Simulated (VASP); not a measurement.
# Cu3Pd: 7 runs along one coordinate

System: Cu3Pd (4 atoms in the cell).
Method: Kohn-Sham DFT of a periodic cell, PBEsol, VASP PAW PBE potentials, recommended, no spin polarisation (VASP 6.6.1).

The 7 runs differ only in the geometry, by an even scaling of the cell at fixed fractional positions. The structure derives from an entry of the Crystallography Open Database.

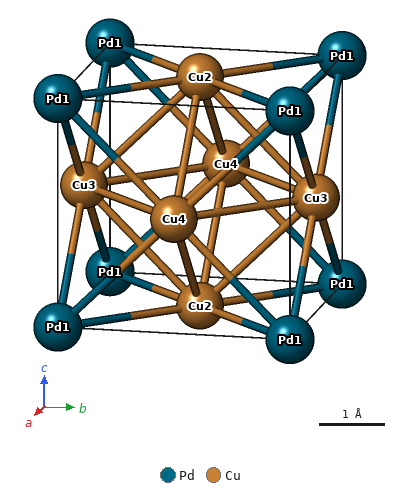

Figure 1. The structure of run 4 (ball-and-stick view of the cell of the calculation, seen slightly off an axis; atoms are numbered from 1 in the order of the input).

## INCAR of run 4
```
PREC = Accurate ; ENCUT = 520
EDIFF = 1E-7 ; ISMEAR = -1
SIGMA = 0.05 ; LREAL = F
LASPH = T ; NELM = 80
ALGO = Normal ; ISIF = 2
LWAVE = F ; LCHARG = F
GGA = PS ; NBANDS = 30
```

## KPOINTS of run 4
```
regular mesh
0
Gamma
  7 7 7
```

## POSCAR of run 4
```
Cu3Pd
1.0
    3.6970000000      0.0000000000      0.0000000000
    0.0000000000      3.6970000000      0.0000000000
    0.0000000000      0.0000000000      3.6590000000
Pd Cu
1 3
Direct
    0.0000000000      0.0000000000      0.0000000000
    0.5000000000      0.5000000000      0.0000000000
    0.5000000000      0.0000000000      0.5000000000
    0.0000000000      0.5000000000      0.5000000000
```

Command:
```bash
cat potpaw_PBE.64/Pd/POTCAR potpaw_PBE.64/Cu/POTCAR > POTCAR
mpirun -np 1 vasp_std > vasp.out
```

Run 6 differs from it as follows:
```diff
-    3.6970000000      0.0000000000      0.0000000000
-    0.0000000000      3.6970000000      0.0000000000
-    0.0000000000      0.0000000000      3.6590000000
+    3.7456503159      0.0000000000      0.0000000000
+    0.0000000000      3.7456503159      0.0000000000
+    0.0000000000      0.0000000000      3.7071502586
```

## Results, with one run withheld

```tsv
run	volume per atom (Å³)	free energy per atom, from the lowest run given (meV)	pressure (GPa)
1	11.752	12.00	7.95
2	12.003	2.85	3.67
3	12.253	0.00	−0.13
4	12.503	2.72	−3.48
5	12.753	10.36	−6.44
6	13.003	?	?
7	13.253	38.13	−11.32
```

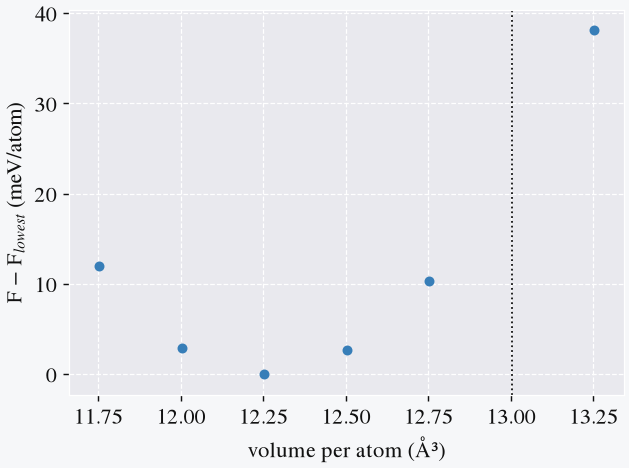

Figure 2. Free energy per atom of the runs given; the dotted line marks run 6.

Fit the runs given and predict run 6.

A cubic polynomial in V^(−2/3) (the Birch–Murnaghan form), fitted to the 6 runs given, misses them by at most 0.01 meV per atom. With x = V^(−2/3) − 0.18663 Å⁻², it reads F = 1.0147 − 1301.5 x + 4.1823e+05 x² + 1.1482e+06 x³ (meV per atom). At run 6 it gives 22.32 meV per atom, and the run itself gives 22.34. The slope of the fit gives a pressure −dF/dV of −8.95 GPa there, and the run prints −9.02 GPa. The two needn't agree exactly: the fit is approximate, and the printed stress carries an error of its own. The fit has its minimum at 12.250 Å³ per atom, where V d²F/dV² gives 174 GPa. Cell shape and fractional positions are held, so this is the stiffness under even scaling; the relaxed bulk modulus wasn't computed.

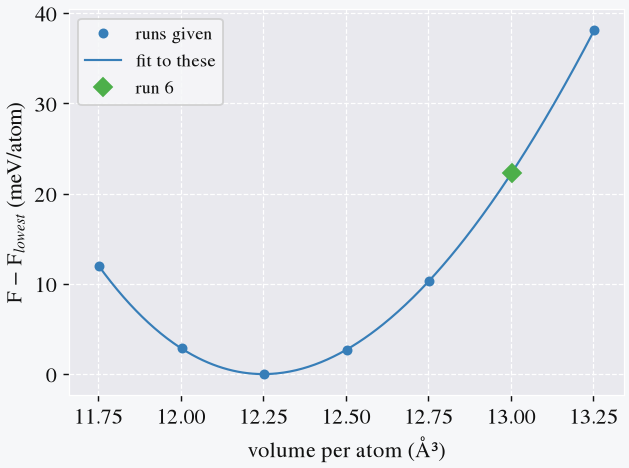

Figure 3. The fit and the withheld run.

## OSZICAR and lines of OUTCAR (run 6)
```
N       E                     dE             d eps       ncg     rms          rms(c)
DAV:   1     0.342871669366E+03    0.34287E+03   -0.18728E+04  2480   0.224E+03
DAV:   2     0.827755431038E+01   -0.33459E+03   -0.31652E+03  2412   0.396E+02
DAV:   3    -0.221389054181E+02   -0.30416E+02   -0.28660E+02  2676   0.153E+02
DAV:   4    -0.229813309626E+02   -0.84243E+00   -0.84016E+00  3400   0.310E+01
DAV:   5    -0.229971415362E+02   -0.15811E-01   -0.15807E-01  3674   0.321E+00    0.183E+01
DAV:   6    -0.237774937246E+02   -0.78035E+00   -0.42858E+01  2756   0.177E+02    0.149E+01
DAV:   7    -0.194016111698E+02    0.43759E+01   -0.23615E+01  3104   0.938E+01    0.328E+00
DAV:   8    -0.192136008332E+02    0.18801E+00   -0.96923E-01  3292   0.107E+01    0.134E+00
DAV:   9    -0.191987760369E+02    0.14825E-01   -0.13811E-01  3046   0.410E+00    0.717E-01
DAV:  10    -0.191936317153E+02    0.51443E-02   -0.17225E-02  3708   0.301E+00    0.384E-01
DAV:  11    -0.191920919259E+02    0.15398E-02   -0.37017E-03  3756   0.155E+00    0.169E-01
DAV:  12    -0.191918903620E+02    0.20156E-03   -0.13885E-03  3626   0.930E-01    0.448E-02
DAV:  13    -0.191918670937E+02    0.23268E-04   -0.18101E-04  3572   0.188E-01    0.188E-02
DAV:  14    -0.191918637938E+02    0.32998E-05   -0.15777E-05  3576   0.523E-02    0.875E-03
DAV:  15    -0.191918626839E+02    0.11099E-05   -0.31482E-06  4122   0.398E-02    0.169E-03
DAV:  16    -0.191918625164E+02    0.16755E-06   -0.38449E-07  2272   0.891E-03    0.504E-04
DAV:  17    -0.191918624727E+02    0.43623E-07   -0.86106E-08  1482   0.479E-03
   1 F= -.19191862E+02 E0= -.19185558E+02  d E =-.126080E-01
[... from OUTCAR:]
  free energy    TOTEN  =       -19.19186247 eV
  energy without entropy =      -19.17925449  energy(sigma->0) =      -19.18555848
 E-fermi :   7.4465     XC(G=0): -12.8194     alpha+bet :-13.8793
  free  energy   TOTEN  =       -19.1918624727 eV
  energy  without entropy=      -19.1792544890  energy(sigma->0) =      -19.18555848
```

Wall time of the runs with 4 atoms in the input: PBEsol equation of state (6 runs), 38 to 48 s each; PBEsol single point, 40 s. They ran on one MPI rank of Intel Xeon Platinum 8488C (Sapphire Rapids). Each time covers all that its run computed. The hosts were shared, so the times are rough.
